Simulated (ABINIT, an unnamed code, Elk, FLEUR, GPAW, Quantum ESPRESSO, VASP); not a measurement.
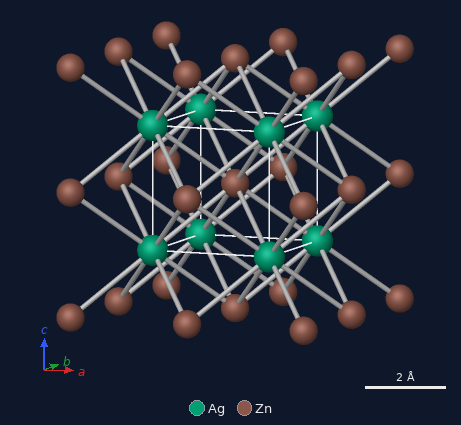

ZnAg, caesium chloride (CsCl, B2) type, space group Pm-3m (No. 221), a = 3.156 Å, b = 3.156 Å, c = 3.156 Å, α = 90.00°, β = 90.00°, γ = 90.00° (15.72 Å³/atom). Drawn in the ball-and-stick manner and seen slightly off an axis. The wireframe shows the conventional unit cell. Atoms outside the box are added where they are bonded to one inside. The cell is a structure as deposited in the Crystallography Open Database.

The cell was scaled uniformly, at fixed shape and fractional positions, in seven programs or potential sets. Alike in all runs: functional PBE; k mesh 8 × 8 × 8 on the run's cell of 2 atoms; occupations fermi-dirac, width 0.05 eV; no spin polarisation; no spin-orbit coupling.

Energies from unnamed-code LAPW (all-electron):

```tsv
volume (Å³/atom)	E − E(lowest point) (meV/atom)
14.774	41.48
15.089	23.65
15.403	11.20
15.717	3.51
16.032	0.00
16.346	0.20
16.660	3.67
```

**Fit a third-order Birch-Murnaghan equation of state to these points.**

V0 = 16.17 Å³/atom (a0 = 3.186 Å), B0 = 91.8 GPa and B0′ = 5.4. V0 lies 2.9 % above the volume of the cell as given.

The same fit in all programs:

```tsv
program	V0 (Å³/atom)	a0 (Å)	B0 (GPa)	B0′
unnamed-code LAPW (all-electron)	16.17	3.186	91.8	5.4
GPAW (PAW data 1.2.1)	16.13	3.184	92.7	5.4
FLEUR (all-electron)	?	?	?	?
ABINIT (JTH PAW PBE v2.0)	16.17	3.186	91.7	5.4
Elk (all-electron)	16.16	3.185	91.7	5.5
Quantum ESPRESSO (SSSP 1.3 efficiency)	16.15	3.185	92.2	5.5
VASP (PBE potentials, release 64 Ag, Zn)	16.20	3.188	91.6	5.3
```

**Estimate the row of FLEUR (all-electron).**

V0 = 16.17 Å³/atom, a0 = 3.186 Å, B0 = 91.7 GPa and B0′ = 5.4. The other rows span 16.13 to 16.20 Å³/atom and 91.6 to 92.7 GPa.

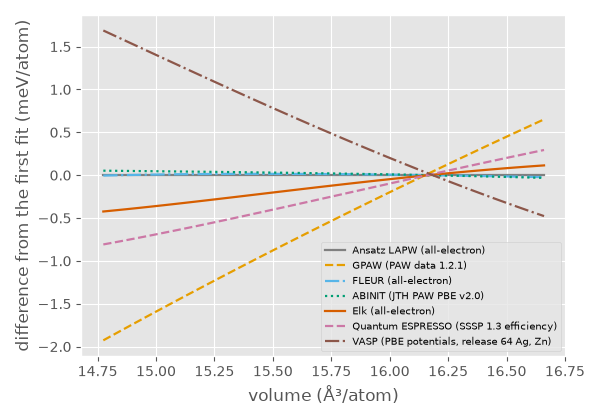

Each fitted curve, counted from its own minimum, less that of unnamed-code LAPW (all-electron). With one functional throughout, the spread comes from potentials, basis sets and numerical settings; B0′ is uncertain by a few tenths over so narrow a range.

Wall-clock times with 2 atoms in the input, where recorded: PBE equation of state in the unnamed code, 86 s on one thread. The hosts were shared, so the times are rough. The unnamed code was a development build. The version of Quantum ESPRESSO was 7.5.
